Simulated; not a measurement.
HfSi$_{15}$ (charge −1): geometry relaxation (part 2 of 2)

The same run, continued: HfSi$_{15}$ (defect cell, 16 atoms in the cell, total charge −1); DFT PBE, scalar-relativistic, plane waves, PAW, spin-polarised; cutoff 420 eV, 2×2×2 k-mesh, Gaussian smearing of 0.01 eV, collinear spins. The structure derives from a Materials Project entry. It belongs to a series of runs on one base structure; here: Hf on a Si site (b), charge -1, atoms relaxed at the host's cell.

Geometry of the input (Å; fractional positions):
```
0.0000  5.4701  -5.4701
5.4701  5.4701  0.0000
5.4701  0.0000  -5.4701
Hf 0.3750  0.3750  0.3750
Si 0.3728  0.8772  0.3728
Si 0.8772  0.3728  0.3728
Si 0.8772  0.8772  0.3728
Si 0.3728  0.3728  0.8772
Si 0.3728  0.8772  0.8772
Si 0.8772  0.3728  0.8772
Si 0.8750  0.8750  0.8750
Si 0.5089  0.5089  -0.0268
Si 0.5012  -0.0004  -0.0004
Si 0.9996  0.5012  -0.0004
Si 0.9996  -0.0004  -0.0004
Si 0.5089  0.5089  0.5089
Si 0.5089  -0.0268  0.5089
Si 0.9732  0.5089  0.5089
Si 0.9996  -0.0004  0.5012
```

**Output, continued**
```
--- Per-component energies (eV) ---
  E_band       = -163.624539
  E_kinetic    = 1050.579813
  E_local      = -9348.451218  (includes V_loc(G=0)·N_el)
  E_nonlocal   = -849.158115
  E_hartree    = 4291.748152
  E_xc         = -1139.001101
  E_vxc        = -981.689273  (∫ρ·V_xc dr)
  E_paw        = -14621.823746  (= ΣΔE_a)
  E_vpaw       = 1381.611111  (= ΣTr[D̂ρ^β])
  E_aug_tail   = 0.000090  (compensation charges beyond the density's cutoff)
  E_ewald      = -4631.240305
  E_smearing   = -0.000964  (= −TS)
  E_closure    = -0.000000  (closes the sum)
  E_deformation_potential = -13.393188  (in the stress; not in F)
  Σ components = -25247.347395   (vs F -25247.347395, Δ=0.00e0)
--- Forces (eV/Å), atoms counted from 1 ---
  atom   1  Hf     0.00000000     0.00000000     0.00000000
  atom   2  Si     0.00000000     0.00000000     0.00142013
  atom   3  Si    -0.00142013    -0.00000000     0.00000000
  atom   4  Si     0.00000000     0.00142013    -0.00000000
  atom   5  Si     0.00000000    -0.00142013    -0.00000000
  atom   6  Si     0.00142013     0.00000000     0.00000000
  atom   7  Si     0.00000000     0.00000000    -0.00142013
  atom   8  Si     0.00000000     0.00000000    -0.00000000
  atom   9  Si     0.00056184    -0.00056184    -0.00056184
  atom  10  Si    -0.00028823     0.00028823    -0.00028823
  atom  11  Si     0.00028823     0.00028823     0.00028823
  atom  12  Si    -0.00028823    -0.00028823     0.00028823
  atom  13  Si    -0.00056184    -0.00056184     0.00056184
  atom  14  Si     0.00056184     0.00056184     0.00056184
  atom  15  Si    -0.00056184     0.00056184    -0.00056184
  atom  16  Si     0.00028823    -0.00028823    -0.00028823
  max |Σ_I F_I| component: 4.49e-16 eV/Å
--- Charged-cell corrections in eV (Makov–Payne, q = -1.000 e, ε = 12.982) ---
  F (periodic)     = -25247.347395  (uncorrected; the corrections below are reported, never added to it)
  E_corr1          = +0.232419  (monopole, q²α_M/2εL)
  F Makov-Payne    = -25247.114976  (F + E_corr1; no measured alignment; for a localised charge, not one spread in a band: unchecked)
  no potential alignment in this run, which stands beside a crystal: run the host's input off dft write-host-input, and read the two finished runs by dft place-levels (neither reads a slab, a wire or a sheet, whose cell leaves a vacuum)
--- Band table (eV; the first three rows and the last of 6) ---
  k-point 0 ↑: bands = ["-54.4123", "-23.1541", "-23.1541", "-23.1541", "-4.8761", "-4.3836", "-4.3836", "-4.3836", "-4.3664", "-4.3664", "-4.3664", "-4.3552", "-2.7138", "-2.7138", "-2.7138", "-2.1933", "-0.9726", "-0.9726", "-0.7968", "-0.7968", "-0.7968", "-0.4077", "0.3524", "0.3524", "0.3524", "2.8918", "4.0780", "4.0780", "4.0780", "4.3583", "4.3583", "4.3583", "5.4329", "5.4329", "5.7276", "5.7276", "5.7276", "6.0317", "6.0317", "6.0317", "6.5575", "6.5575", "6.5575", "7.0414", "7.0414", "7.5381", "7.8189", "7.8189", "7.8189", "8.3931", "8.3931", "8.3931", "9.1433", "9.1433", "9.2220", "9.6167", "9.6167", "9.6167", "10.1359", "10.1359"]
  k-point 1 ↑: bands = ["-54.4123", "-23.1541", "-23.1541", "-23.1541", "-4.3864", "-4.3835", "-4.3835", "-4.3685", "-4.3667", "-4.3667", "-4.3664", "-4.2125", "-3.9618", "-2.3752", "-2.3752", "-2.3414", "-2.2049", "-2.2049", "-0.9373", "0.3889", "0.4522", "0.4522", "0.9652", "0.9652", "2.2577", "2.9195", "3.1543", "3.2835", "3.2835", "3.4210", "3.4210", "4.1173", "4.5382", "4.5382", "4.6338", "4.8125", "5.2352", "5.2352", "5.8860", "5.9396", "5.9396", "6.6719", "6.6719", "8.1676", "8.2041", "8.2041", "8.3112", "8.3112", "8.4157", "8.6109", "8.9101", "9.4072", "9.4072", "10.1425", "10.1425", "10.6953", "10.6953", "11.2386", "11.4482", "11.4482"]
  k-point 2 ↑: bands = ["-54.4123", "-23.1541", "-23.1541", "-23.1541", "-4.3854", "-4.3835", "-4.3835", "-4.3667", "-4.3667", "-4.3667", "-4.3643", "-3.9393", "-3.7408", "-3.0733", "-2.9310", "-2.9310", "-2.1075", "-0.8161", "-0.5954", "-0.5954", "0.3476", "1.4615", "1.5153", "1.5153", "2.4377", "2.9692", "3.0424", "3.0424", "3.0438", "3.0781", "3.1251", "3.5876", "3.5876", "4.5773", "4.8069", "4.8069", "5.1980", "5.1980", "5.3441", "5.3769", "5.4938", "7.0389", "7.0389", "8.0084", "8.0418", "8.4663", "8.7394", "9.1810", "9.1810", "9.2654", "9.6000", "9.6332", "9.6332", "9.6437", "11.2530", "11.3187", "11.3489", "11.3489", "11.6046", "11.6081"]
  k-point 2 ↓: bands = ["-54.4110", "-23.1527", "-23.1527", "-23.1527", "-4.3850", "-4.3832", "-4.3832", "-4.3662", "-4.3662", "-4.3662", "-4.3634", "-3.9229", "-3.7229", "-3.0578", "-2.9156", "-2.9156", "-2.0931", "-0.8026", "-0.5822", "-0.5822", "0.3601", "1.4748", "1.5279", "1.5279", "2.4538", "2.9869", "3.0572", "3.0715", "3.0715", "3.0942", "3.1401", "3.6003", "3.6003", "4.5885", "4.8196", "4.8196", "5.2132", "5.2132", "5.3575", "5.3874", "5.5026", "7.0501", "7.0501", "8.0245", "8.0676", "8.4783", "8.7575", "9.2064", "9.2064", "9.2673", "9.6259", "9.6442", "9.6442", "9.6726", "11.2646", "11.3335", "11.3877", "11.3877", "11.6211", "11.6326"]
--- Relaxed structure (3 steps of the walk, 3 accepted, 0 SCFs on fresh bases) ---
  F+E_penalty+E_count = -25247.34739455 eV   max|allowed force component| = 1.420e-3 eV/Å
  atoms:
    - { symbol: Hf, position: [0.37499999999999994, 0.37499999999999994, 0.37499999999999994] }
    - { symbol: Si, position: [0.3730676998884289, 0.8769323001115711, 0.3730676998884289] }
    - { symbol: Si, position: [0.8769323001115711, 0.3730676998884289, 0.3730676998884289] }
    - { symbol: Si, position: [0.8769323001115712, 0.8769323001115712, 0.3730676998884288] }
    - { symbol: Si, position: [0.3730676998884289, 0.3730676998884289, 0.8769323001115711] }
    - { symbol: Si, position: [0.3730676998884288, 0.8769323001115712, 0.8769323001115712] }
    - { symbol: Si, position: [0.8769323001115712, 0.3730676998884288, 0.8769323001115712] }
    - { symbol: Si, position: [0.875, 0.875, 0.875] }
    - { symbol: Si, position: [0.5085636849374101, 0.5085636849374101, -0.025691054812230302] }
    - { symbol: Si, position: [0.500200641793135, -6.688059771164934e-5, -6.688059771164934e-5] }
    - { symbol: Si, position: [0.9999331194022882, 0.5002006417931351, -6.688059771170485e-5] }
    - { symbol: Si, position: [0.9999331194022882, -6.688059771164934e-5, -6.688059771164934e-5] }
    - { symbol: Si, position: [0.5085636849374101, 0.5085636849374101, 0.5085636849374101] }
    - { symbol: Si, position: [0.5085636849374101, -0.025691054812230274, 0.5085636849374101] }
    - { symbol: Si, position: [0.9743089451877699, 0.50856368493741, 0.5085636849374101] }
    - { symbol: Si, position: [0.9999331194022882, -6.688059771164934e-5, 0.5002006417931351] }
--- Löwdin populations: 16 sites ---
  site symbol       q [e]    m [muB]
     0     Hf     25.5173    -0.0018
     1     Si      3.9922     0.0154
     2     Si      3.9922     0.0154
     3     Si      3.9922     0.0154
     4     Si      3.9922     0.0154
     5     Si      3.9922     0.0154
     6     Si      3.9922     0.0154
     7     Si      4.0183     0.0199
     8     Si      4.1963     0.0110
     9     Si      3.9971     0.0149
    10     Si      3.9971     0.0149
    11     Si      3.9971     0.0149
    12     Si      4.1963     0.0110
    13     Si      4.1963     0.0110
    14     Si      4.1963     0.0110
    15     Si      3.9971     0.0149
  spilling = 0.008478 (of n_electrons = 87.000000)
```

**Trajectory as extended XYZ (Å, eV, eV/Å), 3 frames, from step=1 to step=3**
```
16
Lattice="0.0000 5.4701 -5.4701 5.4701 5.4701 0.0000 5.4701 0.0000 -5.4701" Properties=species:S:1:pos:R:3:forces:R:3 step=1 energy=-25247.34455
Hf    4.1026    4.1026   -4.1026    0.0000   0.0000   0.0000
Si    6.8376    6.8376   -4.0789    0.0000   0.0000  -0.0214
Si    4.0789    6.8376   -6.8376    0.0214   0.0000   0.0000
Si    6.8376    9.5964   -6.8376    0.0000  -0.0214   0.0000
Si    6.8376    4.0789   -6.8376    0.0000   0.0214   0.0000
Si    9.5964    6.8376   -6.8376   -0.0214   0.0000   0.0000
Si    6.8376    6.8376   -9.5964    0.0000   0.0000   0.0214
Si    9.5727    9.5727   -9.5727    0.0000   0.0000   0.0000
Si    2.6372    5.5679   -2.6372    0.0597  -0.0597  -0.0597
Si   -0.0045    2.7395   -2.7395    0.0525  -0.0525   0.0525
Si    2.7395    8.2096   -5.4656   -0.0525  -0.0525  -0.0525
Si   -0.0045    5.4656   -5.4656    0.0525   0.0525  -0.0525
Si    5.5679    5.5679   -5.5679   -0.0597  -0.0597   0.0597
Si    2.6372    2.6372   -5.5679    0.0597   0.0597   0.0597
Si    5.5679    8.1073   -8.1073   -0.0597   0.0597  -0.0597
Si    2.7395    5.4656   -8.2096   -0.0525   0.0525   0.0525
16
Lattice="0.0000 5.4701 -5.4701 5.4701 5.4701 0.0000 5.4701 0.0000 -5.4701" Properties=species:S:1:pos:R:3:forces:R:3 step=2 energy=-25247.34692
Hf    4.1026    4.1026   -4.1026    0.0000   0.0000   0.0000
Si    6.8376    6.8376   -4.0821    0.0000   0.0000   0.0073
Si    4.0821    6.8376   -6.8376   -0.0073   0.0000   0.0000
Si    6.8376    9.5931   -6.8376    0.0000   0.0073   0.0000
Si    6.8376    4.0821   -6.8376    0.0000  -0.0073   0.0000
Si    9.5931    6.8376   -6.8376    0.0073   0.0000   0.0000
Si    6.8376    6.8376   -9.5931    0.0000   0.0000  -0.0073
Si    9.5727    9.5727   -9.5727    0.0000   0.0000   0.0000
Si    2.6436    5.5616   -2.6436   -0.0342   0.0342   0.0342
Si   -0.0010    2.7360   -2.7360    0.0060  -0.0060   0.0060
Si    2.7360    8.2061   -5.4691   -0.0060  -0.0060  -0.0060
Si   -0.0010    5.4691   -5.4691    0.0060   0.0060  -0.0060
Si    5.5616    5.5616   -5.5616    0.0342   0.0342  -0.0342
Si    2.6436    2.6436   -5.5616   -0.0342  -0.0342  -0.0342
Si    5.5616    8.1137   -8.1137    0.0342  -0.0342   0.0342
Si    2.7360    5.4691   -8.2061   -0.0060   0.0060   0.0060
16
Lattice="0.0000 5.4701 -5.4701 5.4701 5.4701 0.0000 5.4701 0.0000 -5.4701" Properties=species:S:1:pos:R:3:forces:R:3 step=3 energy=-25247.34740
Hf    4.1026    4.1026   -4.1026    0.0000   0.0000   0.0000
Si    6.8376    6.8376   -4.0814    0.0000   0.0000   0.0014
Si    4.0814    6.8376   -6.8376   -0.0014   0.0000   0.0000
Si    6.8376    9.5938   -6.8376    0.0000   0.0014   0.0000
Si    6.8376    4.0814   -6.8376    0.0000  -0.0014   0.0000
Si    9.5938    6.8376   -6.8376    0.0014   0.0000   0.0000
Si    6.8376    6.8376   -9.5938    0.0000   0.0000  -0.0014
Si    9.5727    9.5727   -9.5727    0.0000   0.0000   0.0000
Si    2.6414    5.5638   -2.6414    0.0006  -0.0006  -0.0006
Si   -0.0007    2.7358   -2.7358   -0.0003   0.0003  -0.0003
Si    2.7358    8.2059   -5.4694    0.0003   0.0003   0.0003
Si   -0.0007    5.4694   -5.4694   -0.0003  -0.0003   0.0003
Si    5.5638    5.5638   -5.5638   -0.0006  -0.0006   0.0006
Si    2.6414    2.6414   -5.5638    0.0006   0.0006   0.0006
Si    5.5638    8.1115   -8.1115   -0.0006   0.0006  -0.0006
Si    2.7358    5.4694   -8.2059    0.0003  -0.0003  -0.0003
```

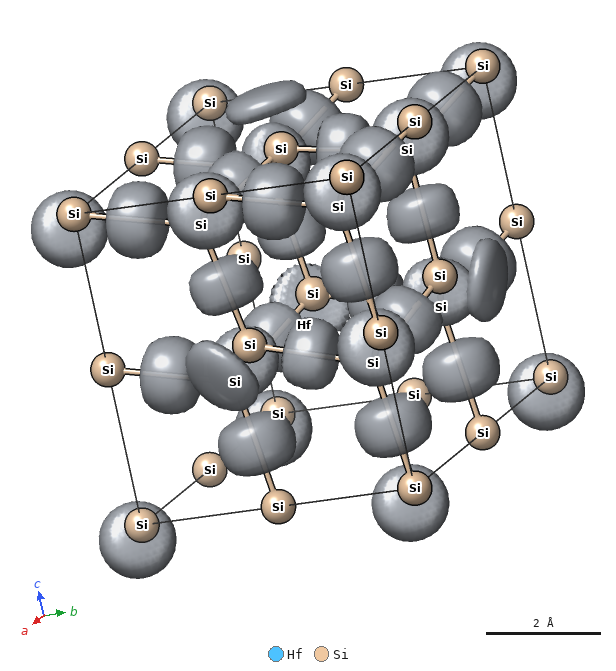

Isosurface of the electron localisation function at 0.8 (grey), seen slightly off an axis. Core shells and regions of very low density are left out. Sticks mark near contacts. The outline is the calculation cell. The ELF exceeds this value in 28 regions between bonded Si–Si atoms (shared pairs) and four lobes of the valence shell of Si pointing towards Hf, counted in one cell of 16 atoms. Along the contacts the grid gives the following. Si–Si (2.33 Å): the ELF peaks at about 0.95 between the atoms, which marks a shared electron pair. Hf–Si (2.53 Å): the ELF is about 0.65 at the midpoint. The plotted fields are those of the smooth pseudo-waves, so they aren't physical inside the PAW spheres.

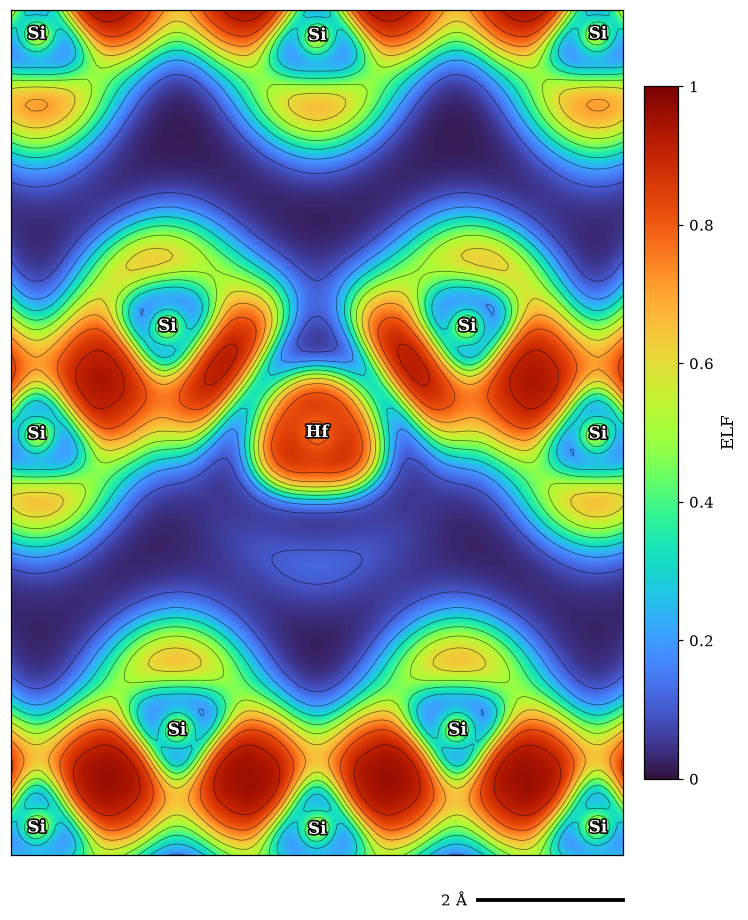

ELF on the (101̄) plane of the calculation cell. Hf–Si (2.53 Å): the ELF is about 0.65 at the midpoint. The strong features right at Hf lie inside the PAW spheres (semicore, d or f shells) and say nothing about bonding.

**Summary**

| quantity | value |
| --- | --- |
| outcome | converged |
| electrons treated | 87 |
| free energy | −25247.3474 eV |
| Fermi energy | 7.822 eV |
| gap on the k-point mesh | none (metallic) |
| net moment of the cell | 0.25 μB |
| integrated absolute moment | 0.26 μB |
| final volume | 327.35 Å³ |
| largest force (length of the vector) at the end | 0.001 eV/Å |
| wall time | 9.5 s (CPU time 35 s) |
| peak memory | 0.81 GiB |

The cell is charged and computed with a neutralising background, so its energy and pressure depend on the cell and aren't those of a real crystal. Spin–orbit coupling is left out, which matters for Hf. The k-point mesh may be coarse for a cell of this size, so the results may not be converged.

Hardware: 4 threads of Arm Neoverse V1. The machine was shared, and the program was a development build.
